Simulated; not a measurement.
# Fermi surface of TiGa$_{3}$ (I4/mmm)

```xyz
4
Lattice="-1.8975 1.8975 4.3740 1.8975 -1.8975 4.3740 1.8975 1.8975 -4.3740" Properties=species:S:1:pos:R:3 pbc="T T T"
Ti    0.0000    0.0000    0.0000
Ga    0.0000    0.0000    4.3740
Ga    0.0000    1.8975    2.1870
Ga    1.8975    0.0000    2.1870
```

Computed with an electronic-structure code, DFT PBE, scalar-relativistic, plane waves, PAW; levels and slopes on a dense k mesh at the converged density. No spin polarisation. The levels come from a k mesh of 24×24×24 points. Unrelaxed database geometry.

### 1. The sheets

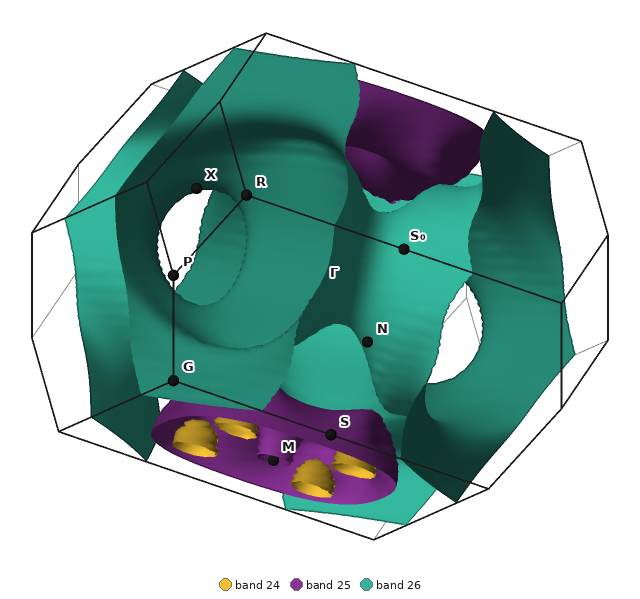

Fermi surface of this crystal. Each colour is one band. The brighter face of a sheet looks towards empty states.

Q: What does each sheet look like, and where are the electron and hole pockets?

A: Three bands cross the Fermi level; this is a three-dimensional metal.

Band 24: four hole pockets on the G–M line (each 0.11 % of the zone).
Band 25: one hole pocket in a ring or shell around M (6.1 % of the zone).
Band 26: an open network that joins neighbouring zones in all directions (the band is filled at X and P and empty at Γ, M and N).
A pocket cut by a face of the zone is counted once with the part on the opposite face.

Q: How large are the density of states and the plasma frequency?

A: The density of states at the Fermi level is 1.5 states/eV per primitive cell. The intraband plasma frequencies along the cartesian axes x, y and z of the cell as given are 4.5, 4.5 and 4.1 eV.

### 2. Cuts and bands

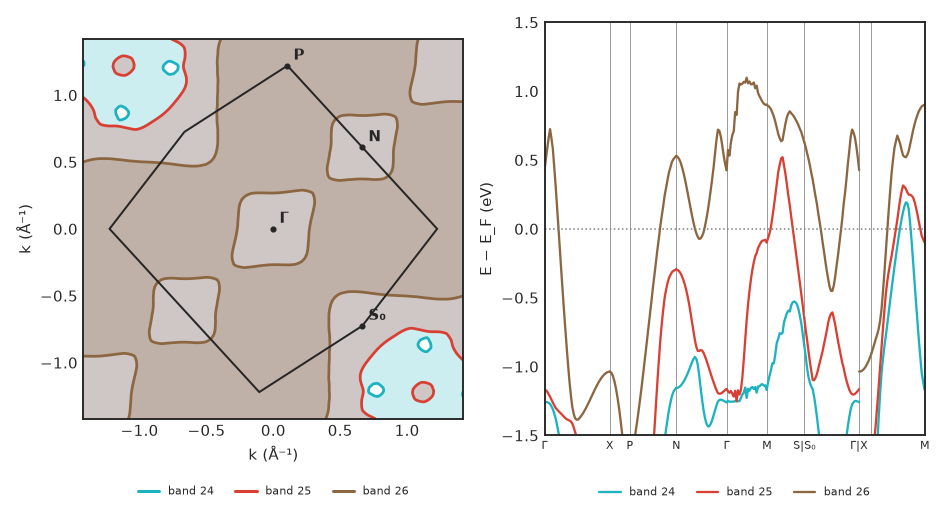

This crystal: cut through the Fermi surface in the plane through Γ, P and N, filled states shaded, and the bands that cross the Fermi level.

Q: For each band, read its level at the labelled points (eV from the Fermi level).

A:
```json
{"band": "band 24", "Γ": "−1.26", "M": "−1.17", "X": "below", "P": "below", "N": "−1.16"}
{"band": "band 25", "Γ": "−1.16", "M": "−0.10", "X": "below", "P": "below", "N": "−0.29"}
{"band": "band 26", "Γ": "+0.43", "M": "+0.90", "X": "−1.04", "P": "below", "N": "+0.53"}
```

Negative values are filled states; "above" and "below" lie outside the plotted window.

### 3. Speeds

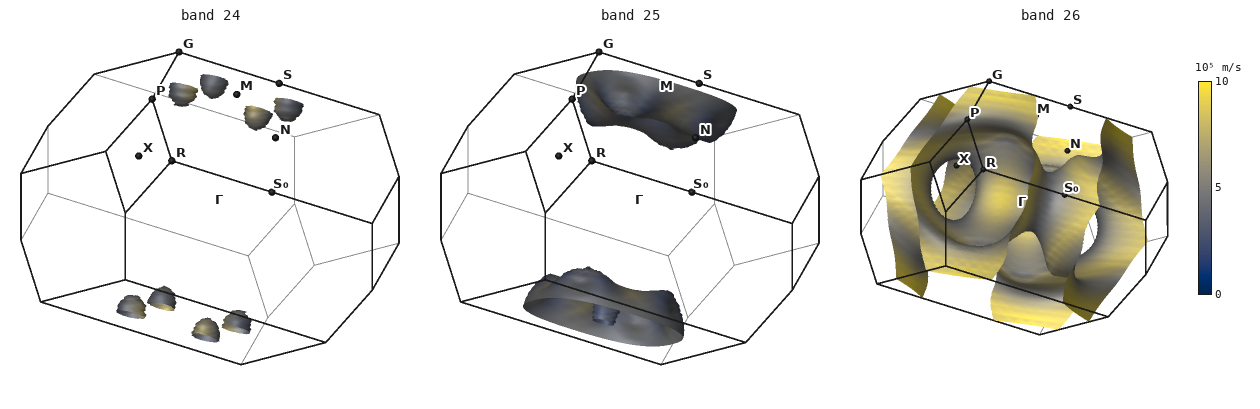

Fermi surface of this crystal, coloured by the Fermi speed.

Q: Give the range and mean of the Fermi speed for each band.

A: Band 24: 3.7 to 7.3 × 10⁵ m/s over most of the sheet, 5.0 × 10⁵ m/s on average over states. Band 25: 3.0 to 5.8 × 10⁵ m/s over most of the sheet, 4.1 × 10⁵ m/s on average over states. Band 26: 4.5 to 9.1 × 10⁵ m/s over most of the sheet, 6.3 × 10⁵ m/s on average over states.

Q: Which of these bands adds most to the density of states at the Fermi level?

A: Band 26, with 0.91 of 1.5 states/eV per cell.

A magnetic state wasn't tried and may lie lower. Necks and pockets thinner than about two mesh steps aren't resolved, so separate pockets may in truth be joined.

Cost: 77 s on 1 thread of Intel(R) Xeon(R) Platinum 8488C (Sapphire Rapids), on a shared host, peak memory 1.2 GiB.
